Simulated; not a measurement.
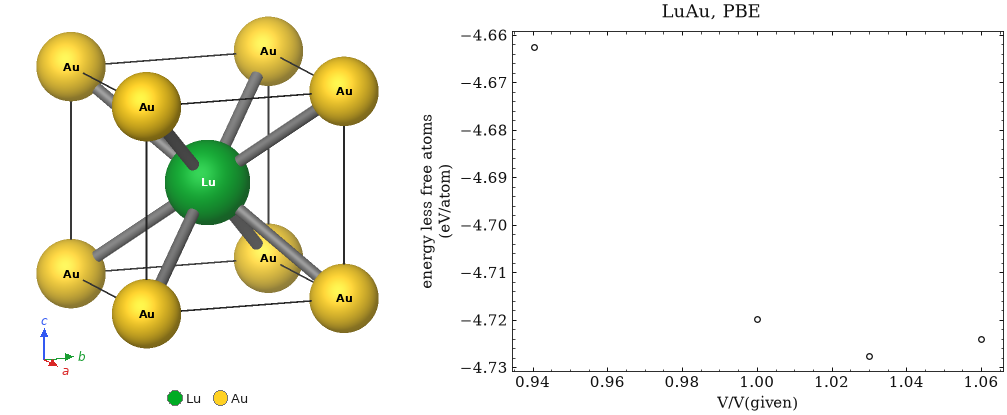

Plotted: energy less free atoms against V/V(given) for LuAu, space group Pm-3m (No. 221). The conventional cell is drawn beside the plot.

Starting cell:
```
Lu Au
1.0
     3.49550    0.00000    0.00000
     0.00000    3.49550    0.00000
     0.00000    0.00000    3.49550
Lu Au
1 1
Direct
  0.50000 0.50000 0.50000
  0.00000 0.00000 0.00000
```

Computed with an electronic-structure code: periodic Kohn-Sham DFT of a crystal at fixed atoms, scaled to the stated factor times the given cell, energy less spherical unpolarised free atoms. Level: PBE, no spin-orbit coupling.

- method: all-electron LAPW
- relativity: scalar
- k mesh: 9×9×9
- occupations: Fermi–Dirac
- smearing width: 0.03 eV
- basis error target: 0.25 (meV/atom)
- nucleus: Gaussian

V(given) is 21.35 Å³/atom.

The point at V/V(given) 0.970 is left out of the plot. What does the calculation give there?

```json
{"V/V(given)": "0.970", "energy less free atoms (eV/atom)": "-4.6987"}
```

Note: no spin-orbit coupling on heavy atoms.

Timing: 5 timed runs behind this (inputs of 2 atoms) needed 20 to 33 s of wall time each (median 20 s), on one thread (processor not recorded). The program was a development build.
